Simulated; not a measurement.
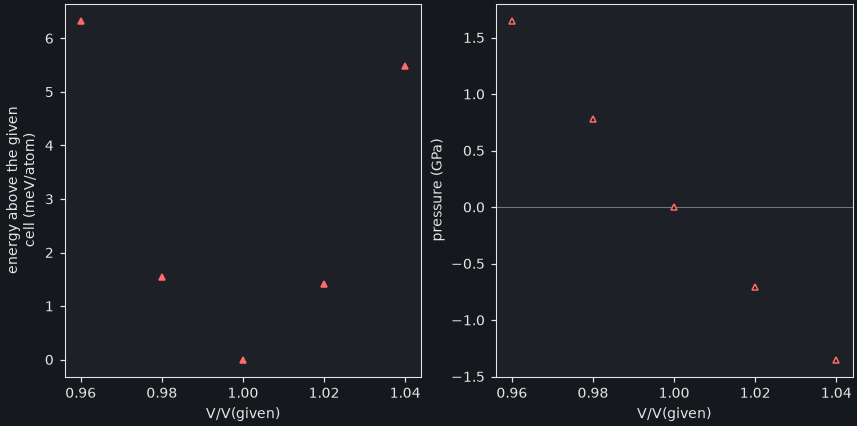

The figure shows the energy above the given cell and pressure against V/V(given) for Ca₂Sb, space group I4/mmm (No. 139).

Cell as given: a = 9.001 Å, b = 9.001 Å, c = 9.001 Å, α = 149.29°, β = 149.29°, γ = 43.99°; 6 atoms.

Method: plane-wave density functional theory, PAW datasets, Gaussian smearing 0.05 eV: equation of state, the given zero-pressure cell scaled in volume with shape and atoms relaxed (as far as symmetry leaves them free). Level: r2SCAN, no spin polarisation. The state reached is without moments.

exact exchange fraction 0; fraction rule fixed; exchange screening 0 1/Å; wave cutoff 500 eV; k mesh 8×8×8.

V(given) is 31.61 Å³/atom.

Give the values behind the plot as a table.

```csv
V/V(given),energy above the given cell (meV/atom),pressure (GPa)
0.96,6.33,1.65
0.98,1.54,0.78
1.00,0.00,0.00
1.02,1.41,-0.71
1.04,5.49,-1.35
```

Note: a gap on the mesh alone may be smaller or close between its points; no spin-orbit coupling, which matters for these elements.

Run times: 5 of the runs behind this (r2SCAN fixed-volume relaxation; inputs of 6 atoms) took 35 to 67 s of wall time each (median 65 s), on 4 threads of Arm Neoverse V1. The hosts were shared with other jobs. The program was a development build.
